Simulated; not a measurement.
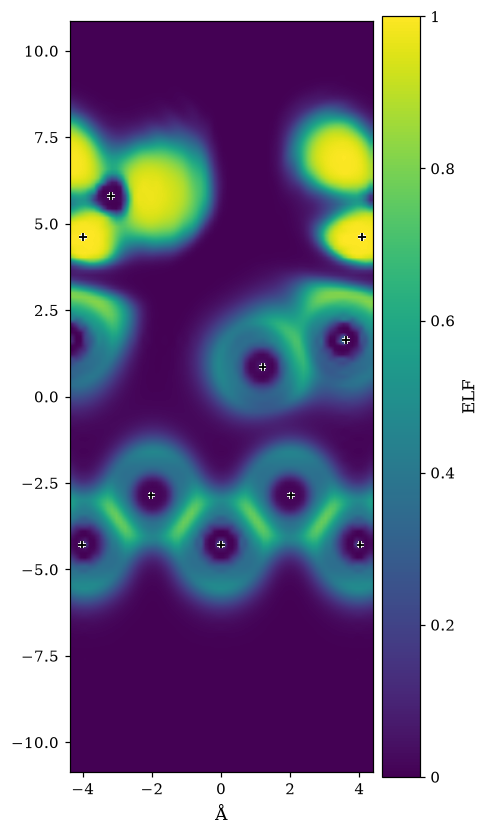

The electron localisation function on a plane through atoms (crosses mark nuclei in the plane).

Level of theory: DFT PBE+D3(BJ), scalar-relativistic, plane waves, PAW.

Candidates:
A. PtSe$_{2}$, a = 3.77 Å, b = 3.77 Å, c = 9.64 Å, α = 90.00°, β = 90.00°, γ = 120.00°. Space group C2/m; not relaxed (largest force 1.8 eV/Å); computed pressure about 6 GPa in this cell.
B. Ge$_{24}$PH$_{11}$ (slab), a = 8.06 Å, b = 8.06 Å, c = 28.34 Å, α = 90.00°, β = 90.00°, γ = 90.00°. Relaxed with some atoms or directions held in place (force components of up to 0.4 eV/Å remain).

Question: Which candidate gave the map?

Answer: Candidate B: Ge$_{24}$PH$_{11}$ on the (010) plane of the calculation cell, a cut from vacuum to vacuum, which holds Ge, P and H. P–H (1.43 Å): the ELF climbs to about 1 towards the hydrogen, as it does in any bond to H: an ordinary covalent bond to hydrogen. Ge–Ge (2.47 Å): the ELF peaks at about 0.75 between the atoms: a shared electron pair.

Wall-clock times: PBE+D3(BJ) single point (6 atoms), 83 s on 2 threads; PBE+D3(BJ) relaxation (36 atoms), 7.4 min on 8 threads. They ran on Intel Xeon Platinum 8259CL (Skylake/Cascade Lake). The times give a sense of scale, and aren't a controlled comparison. The hosts were shared with other jobs. The program was a development build.
